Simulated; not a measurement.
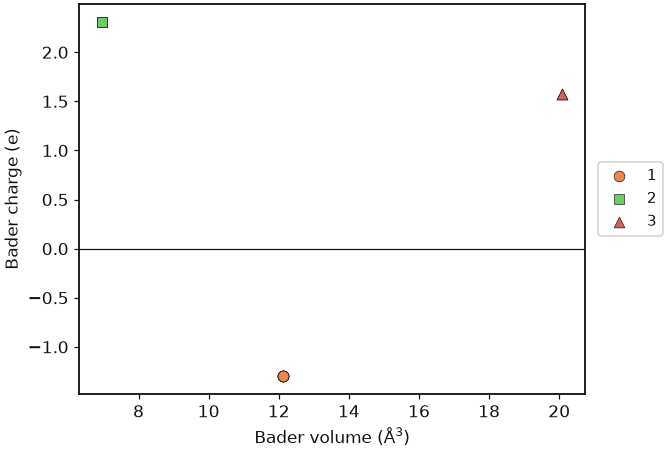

Bader charges of the atoms (positive: electrons lost), against the volumes of their basins.

System: BaTiO₃, space group Amm2 (No. 38), 10 atoms in the cell; a = 5.63 Å, b = 5.67 Å, c = 5.63 Å, α = 59.79°, β = 60.19°, γ = 59.79°.

Level of theory: DFT with r2SCAN, PAW plane waves, no spin polarisation, 6×6×6 k mesh.

**Which number is which element?**

1 is O; 2 is Ti; 3 is Ba. The Bader charges are Ti +2.31 e, Ba +1.57 e and O −1.29 e.

Cost: the run behind this (10 atoms in its input) took 3.3 min of wall time on one thread of Arm Neoverse V1. The host was shared, and the program was a development build.
